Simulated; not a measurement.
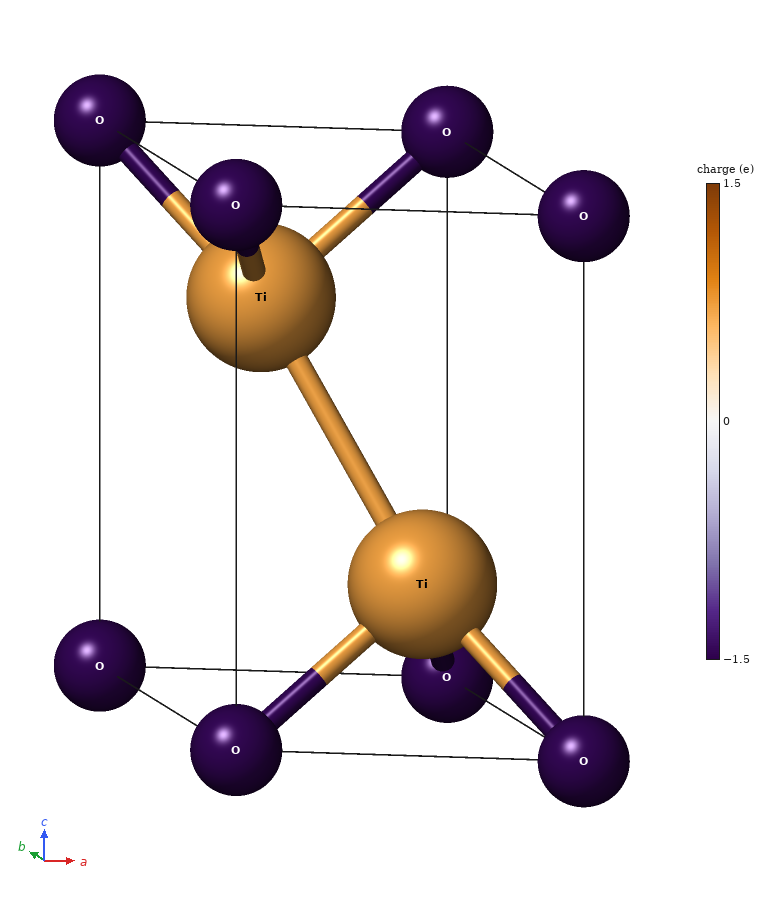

Ball-and-stick representation of a periodic structure, projected slightly off an axis. The wireframe shows the simulation cell. The atoms of this Ti$_{2}$O cell are coloured by their Bader charge.

All computed values are from the program, DFT PBE, scalar-relativistic, plane waves, PAW. Settings: a 420 eV plane-wave basis, the zone sampled with 18×18×10 points, Gaussian smearing of 0.1 eV, no spin polarisation.

### Interpret the colouring.

Most positive: Ti; most negative: O. Charges: about Ti +0.7 e; O -1.4 e.

Its origin is a structure as deposited in the Crystallography Open Database. Earlier steps of the study may have refined or changed the cell and positions. The program was used for an electronic-structure calculation on it.

Cost: a run of the PBE single point behind this (3 atoms in its input) needed 64 s of wall time on one thread of AMD EPYC 7R43 (Zen 3), with a peak memory of 0.76 GiB. The host was shared with other jobs. The program was a development build.
